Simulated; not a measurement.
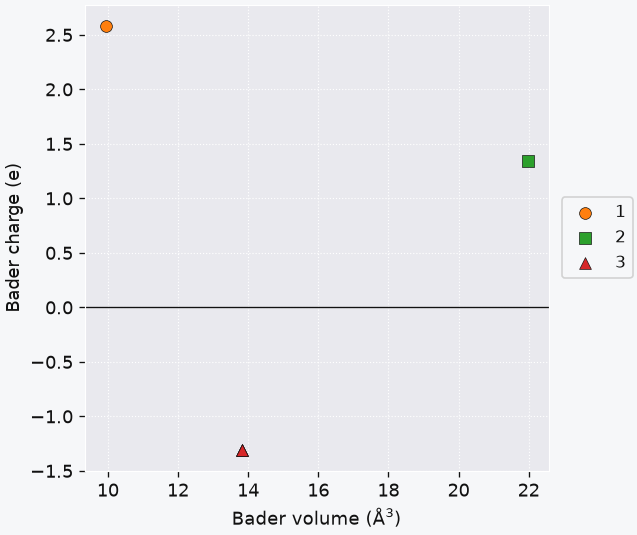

Bader charges of the atoms (positive: electrons lost), against the volumes of their basins.

The material is ZrPbO₃, space group Pm-3m, 5 atoms in the cell; a = 4.19 Å, b = 4.19 Å, c = 4.19 Å, α = 90.00°, β = 90.00°, γ = 90.00°.

DFT PBE, scalar-relativistic, plane waves, PAW, no spin polarisation, 8×8×8 k mesh.

Q: Which number is which element?

A: 1 is Zr; 2 is Pb; 3 is O. The Bader charges are Zr +2.58 e, Pb +1.34 e and O −1.31 e.

Spin-orbit coupling is left out, which matters for Pb.

Timing: the PBE single point behind this (5 atoms in its input) needed 40 s of wall time on one thread of Arm Neoverse V2, with a peak memory of 0.4 GiB. The host was shared, and the program was a development build.
